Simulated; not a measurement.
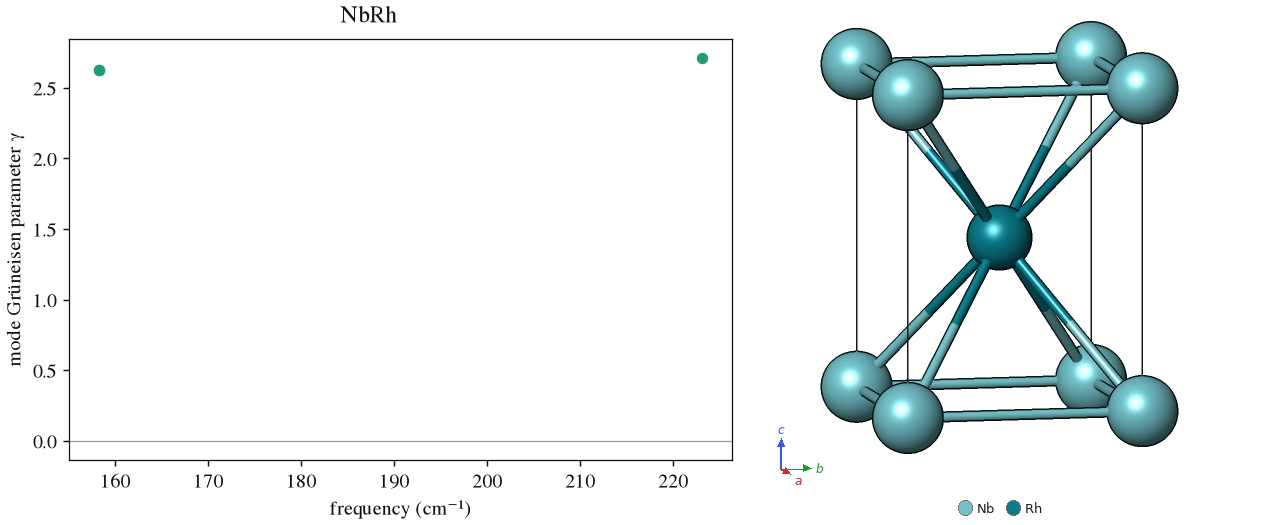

Plotted: mode Grüneisen parameters against frequency for NbRh, space group P4/mmm (No. 123). The cell is drawn beside the plot.

Starting cell:
```
CELL_PARAMETERS angstrom
2.80863 0.00000 0.00000
0.00000 2.80863 0.00000
0.00000 0.00000 3.81236
ATOMIC_POSITIONS crystal
Nb 0.00000 0.00000 0.00000
Rh 0.50000 0.50000 0.50000
```

Method: mode Grüneisen parameters, minus d ln(frequency) over d ln(volume), from cells at 0.98 and 1.02 times the rest volume with shape and atoms relaxed, modes matched by rank; plane waves with PAW datasets, Γ-centred k mesh. Level: LDA, no spin polarisation.

wave cutoff 420 eV; k mesh 14×14×12; occupations Fermi–Dirac; smearing width 0.15 eV; phonon method linear response; q mesh 1×1×1.

### What range do the mode Grüneisen parameters cover, and does any mode soften under pressure?

They run from 2.63 to 2.71; none is negative, so every mode shown stiffens under compression.

Note: metal sensitive to the k mesh.

Wall-clock times: LDA fixed-volume relaxation (2 runs, 2 atoms), 25 to 26 s each; LDA cell relaxation (2 atoms), 31 s; LDA phonon run (3 runs), 78 to 81 s each. They ran on one thread of Arm Neoverse V2. The times give a sense of scale, and aren't a controlled comparison. The hosts were shared, and the program was a development build.
